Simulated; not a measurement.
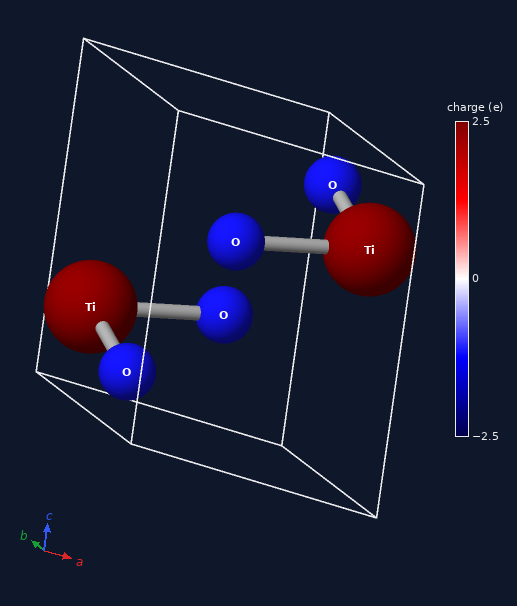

We look at a ball-and-stick model of the crystal slightly off an axis. The simulation cell is outlined; an atom on or near a face, edge or corner is repeated at each equivalent position. The atoms of this TiO2 cell are coloured by their Bader charge.

The calculation used DFT PBE, scalar-relativistic, plane waves, PAW, with a kinetic-energy cutoff of 420 eV, k-point mesh 8×8×6, Gaussian smearing of 0.02 eV, no spin polarisation.

What charges do the elements carry?

Answer. Most positive: Ti; most negative: O. Charges: about Ti +2.3 e; O -1.1 e.

The initial geometry was a structure listed in the Materials Project. Earlier steps of the study may have refined or changed the cell and positions. It went into a calculation with the program.

A run of the PBE single point behind this (6 atoms in its input) took 2.6 min of wall time on one thread of Intel Xeon Platinum 8175M (Skylake/Cascade Lake), with a peak memory of 0.79 GiB. The host was shared, so the time is rough. The program was a development build.
